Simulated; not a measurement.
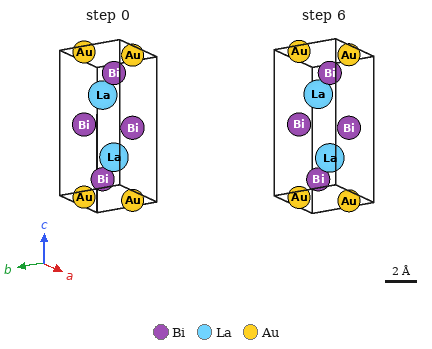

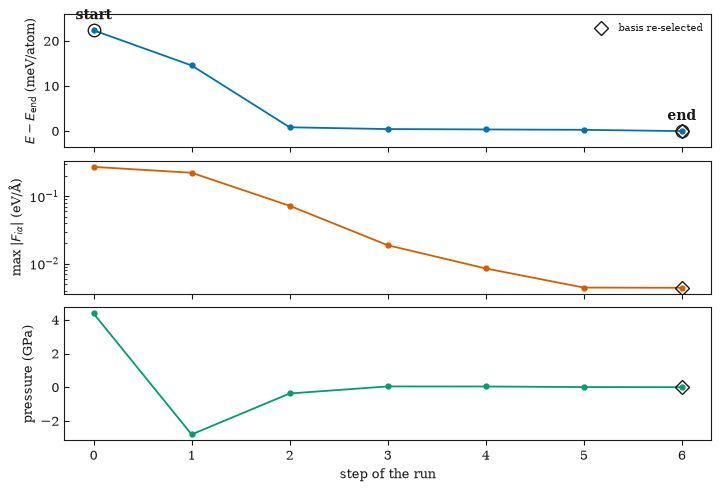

First and last geometry of a relaxation of solid LaBi2Au (set up in P4/nmm), with the history of the run. Style: spheres-only. Shown: the cell of the calculation, from a free direction.

Theory: DFT, PAW plane waves, PBE. Set-up: plane-wave cutoff 420 eV; k-point mesh 4 × 4 × 2; occupations fermi dirac; smearing width 0.1 eV; no spin polarisation; cell and atoms relaxed; at most 40 steps.

**Read the history and describe the run.**

It converged. The energy falls by 22.4 meV per atom in 5 accepted moves (6 points after the start). The largest force component goes from 0.27 to 0.0044 eV/Å. Pressure: 4.38 GPa at the start and 0.01 GPa at the end. At 1 point the geometry stayed and the basis and grid were re-selected for the new cell (energy shift of 0.3 meV per atom at most each time). The largest moves relative to the cell, 0.048 Å, are those of La atoms. By element the largest moves are La 0.048 Å, Bi 0.024 Å. Au stays in place. Cell: a = b 4.639 → 4.766 Å (+2.7 %), c 9.971 → 10.031 Å (+0.6 %). Volume +6.2 %. Among the contacts that change: Bi–La 3.495 → 3.585 Å, Bi–Bi 3.280 → 3.370 Å, Bi–La 3.327 → 3.405 Å, Au–Bi 2.945 → 3.017 Å. The space group stays P4/nmm (No. 129).

Time and hardware: the run behind this (8 atoms in its input) took 92 s of wall time on one thread of Intel Xeon Platinum 8259CL (Skylake/Cascade Lake). Launch command: `dft run input.yaml --threads 1 --pin off --max-ram 2560MiB --backend cpu --events-out ev --progress --plain --runs-dir out`. The host was shared, so the time is rough. The program was a development build.
